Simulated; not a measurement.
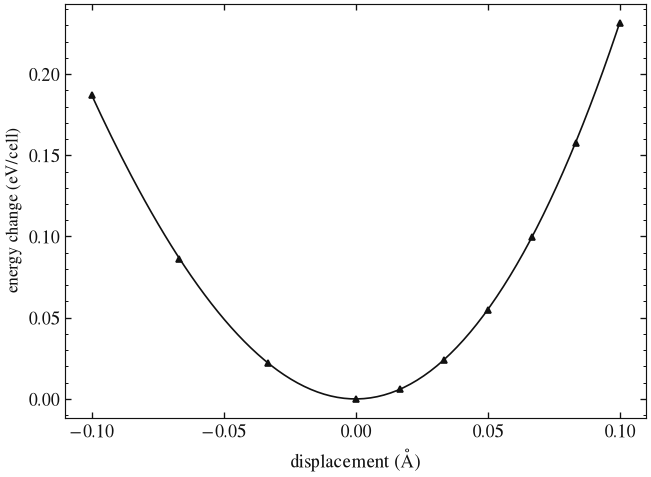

The plot gives the computed energy change against displacement for BN, space group P6_3/mmc (No. 194).

The given structure:
```xyz
4
Lattice="2.5040 0.0000 0.0000 -1.2520 2.1685 0.0000 0.0000 0.0000 6.6612" Properties=species:S:1:pos:R:3 pbc="T T T"
B     0.0000    1.4457    1.6653
B     1.2520    0.7228    4.9959
N     0.0000    1.4457    4.9959
N     1.2520    0.7228    1.6653
```

Computed with an electronic-structure code: one atom of a crystal moved along a line, all else fixed, by plane-wave density functional theory with PAW datasets, free energies less that of the undisturbed cell; scalar-relativistic. Level: r2SCAN, no spin polarisation.

```
       setting                                      value
   wave cutoff                                     500 eV
        k mesh                                    12×12×4
   occupations                                   Gaussian
smearing width                                    0.05 eV
       k shift                     (0, 0, 0) (mesh steps)
         start                                   as given
    moved atom                                          3
     direction  (-0.866, -0.5, 0) (Cartesian unit vector)
```

Question: Is the starting structure at a minimum along this coordinate?

Answer: Yes: the energy rises on both sides of the starting structure, which is therefore a minimum along this path.

Question: What does the calculation give for the harmonic force constant k (E = k x²/2 near the start)?

Answer: 41.7 eV/Å².

Limits of the calculation: reference crystal is not relaxed.

The computed values:

| displacement (Å) | energy change (eV/cell) |
| --- | --- |
| −0.1000 | 0.1872 |
| −0.0667 | 0.0864 |
| −0.0333 | 0.0223 |
| 0.0000 | 0.0000 |
| 0.0167 | 0.0059 |
| 0.0333 | 0.0239 |
| 0.0500 | 0.0549 |
| 0.0667 | 0.0994 |
| 0.0833 | 0.1578 |
| 0.1000 | 0.2315 |

Run times: 10 of the runs behind this (r2SCAN single point; inputs of 4 atoms) needed 4.7 to 8.9 s of wall time each (median 5.7 s), on 1 to 2 threads of Intel Xeon at 2.5 GHz (Skylake/Cascade Lake) or virtual AMD Turin (Zen 5). Launch command of the longest: `dft run input.yaml --threads 1 --pin off --max-ram 2560MiB --backend cpu --events-out ev --progress --plain --runs-dir out`. The hosts were shared, so the times are rough. The program was a development build.
